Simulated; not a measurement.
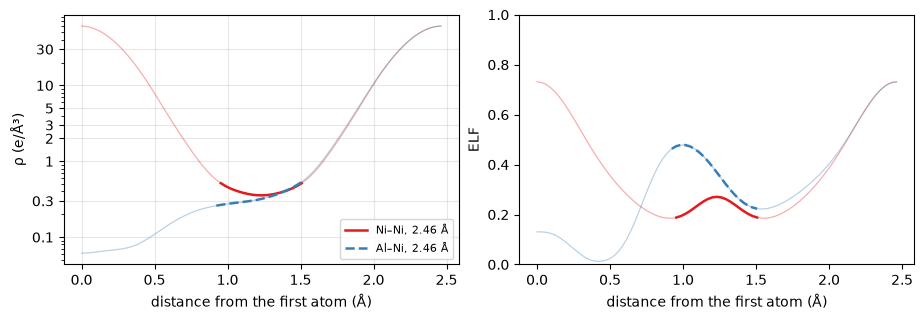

The picture shows: AlNi3. Valence pseudo-density and electron localisation function along straight lines between neighbouring atoms. Thin, pale parts lie inside the atomic spheres.

Space group Pm-3m; a cell that goes back to a database of computed crystals (as listed there, or changed since), not necessarily the ambient phase; spin-polarised.

Computed with an electronic-structure code, Kohn-Sham DFT of a periodic cell, LDA, built-in PAW.

Core electrons are frozen (PAW), and the valence fields are smoothed inside the atomic spheres.

```cif
data_structure
_symmetry_space_group_name_H-M 'P 1'
_symmetry_Int_Tables_number 1
_cell_length_a 3.4807
_cell_length_b 3.4807
_cell_length_c 3.4807
_cell_angle_alpha 90.000
_cell_angle_beta 90.000
_cell_angle_gamma 90.000
_cell_volume 42.17
loop_
_atom_site_label
_atom_site_type_symbol
_atom_site_fract_x
_atom_site_fract_y
_atom_site_fract_z
_atom_site_occupancy
Ni1 Ni 0.50000 0.50000 0.00000 1
Ni2 Ni 0.50000 0.00000 0.50000 1
Ni3 Ni 0.00000 0.50000 0.50000 1
Al1 Al 0.00000 0.00000 0.00000 1
```

> Compare the contacts.

Ni–Ni (2.46 Å): ρ is about 0.36 e/Å³ halfway; the ELF is about 0.25 at the midpoint (no shared electron pair shows on this line).
Al–Ni (2.46 Å): the density is about 0.32 e/Å³ at the midpoint; the ELF is about 0.35 at the midpoint.

Cost: the LDA cell relaxation behind this (4 atoms in its input) took 12 s of wall time on 2 threads of Intel Xeon Platinum 8488C (Sapphire Rapids), with a peak memory of 0.44 GiB. Command: `dft run input.yaml --threads 2 --pin off --max-ram 5632MiB --backend cpu --events-out ev --progress --plain --runs-dir out`. The host was shared, so the time is rough. The program was a development build.
